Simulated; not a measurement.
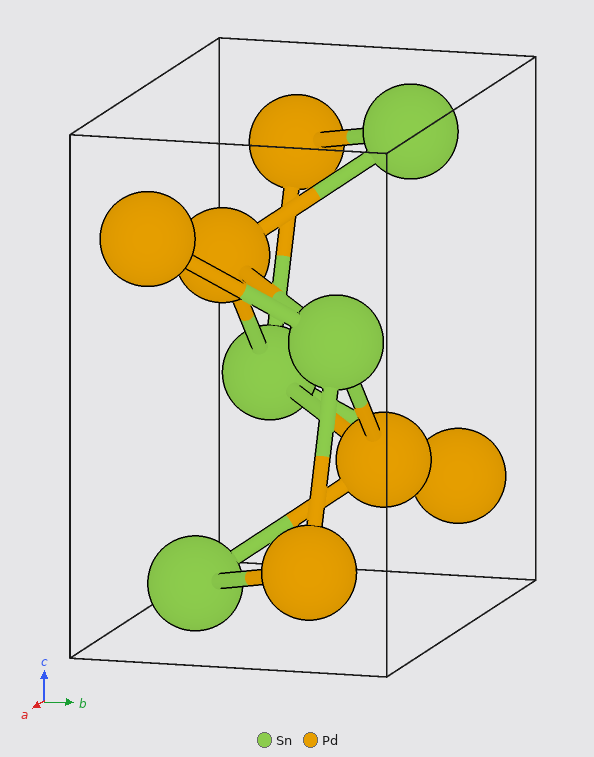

Crystal structure, ball-and-stick style, seen slightly off an axis. The simulation cell is outlined; an atom on or near a face, edge or corner is repeated at each equivalent position.

Input used:
```yaml
crystal:
  lattice:
    - [6.2184192778, 0.0, 0.0]
    - [0.0, 3.989783413, 0.0]
    - [0.0, 0.0, 6.4377478486]
  atoms:
    - { symbol: Sn, position: [0.8091861261, 0.75, 0.5947658812] }
    - { symbol: Sn, position: [0.1908138739, 0.25, 0.4052341188] }
    - { symbol: Sn, position: [0.6908138739, 0.25, 0.0947658812] }
    - { symbol: Sn, position: [0.3091861261, 0.75, 0.9052341188] }
    - { symbol: Pd, position: [0.9895245731, 0.75, 0.1882870034] }
    - { symbol: Pd, position: [0.0104754269, 0.25, 0.8117129966] }
    - { symbol: Pd, position: [0.5104754269, 0.25, 0.6882870034] }
    - { symbol: Pd, position: [0.4895245731, 0.75, 0.3117129966] }
basis:
  ecutwfc: 420
kpoints:
  mp_grid: { grid: [6, 10, 6] }
  band_path:
    path:
      - [[0.0, 0.0, 0.0], [0.5, 0.0, 0.0], [0.5, 0.5, 0.0], [0.0, 0.5, 0.0], [0.0, 0.0, 0.0], [0.0, 0.0, 0.5], [0.5, 0.0, 0.5], [0.5, 0.5, 0.5], [0.0, 0.5, 0.5], [0.0, 0.0, 0.5]]
      - [[0.5, 0.0, 0.0], [0.5, 0.0, 0.5]]
      - [[0.0, 0.5, 0.0], [0.0, 0.5, 0.5]]
      - [[0.5, 0.5, 0.0], [0.5, 0.5, 0.5]]
    npoints: 14
hamiltonian:
  xc: pbe
scf:
  occupations: { method: gaussian, width: 0.1 }
  n_extra_bands: 20
output:
  forces: true
  stress: true
  eigenvalues: true
  populations: true
  dos: { projected: true, de: 0.02, nscf_kmesh: { grid: [9, 15, 9] } }
  bader: true
  write_density: true
  write_potential: true
  elf: true
  volumetric_format: npy
```
Run as:
```sh
dft run input.yaml --threads 2 --pin off --max-ram 5120MiB --backend cpu --events-out ev --progress --plain --runs-dir out
```

Computational set-up: unnamed code, DFT PBE, scalar-relativistic, plane waves, PAW, a kinetic-energy cutoff of 420 eV, k-grid 6×10×6, Gaussian smearing of 0.1 eV, no spin polarisation.

**What does a Bader analysis give?**

Sn +0.58 e; Pd -0.58 e.

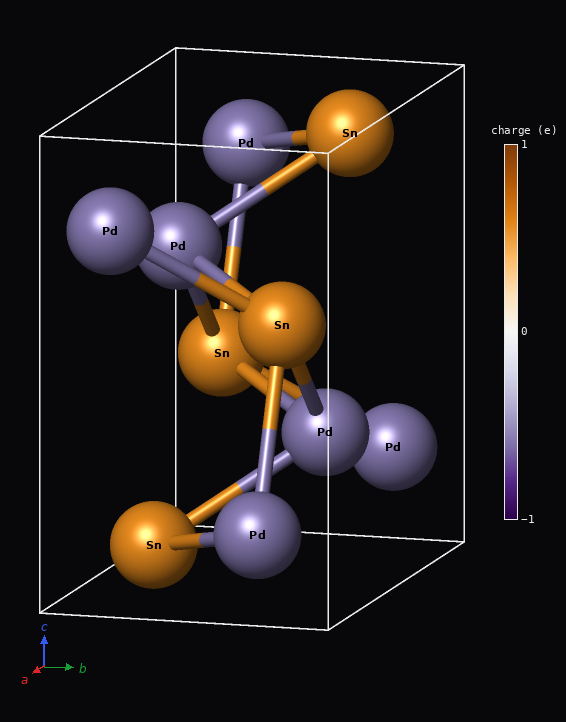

The atoms coloured by those charges.

Provenance: a structure as deposited in the Crystallography Open Database. Earlier steps of the study may have refined or changed the cell and positions. It was run through an electronic-structure code as a DFT input.

Cost: a run of the PBE single point behind this (8 atoms in its input) took 3.3 min on 2 threads of Arm Neoverse V1, with a peak memory of 1.7 GiB. The host was shared, and the program was a development build.
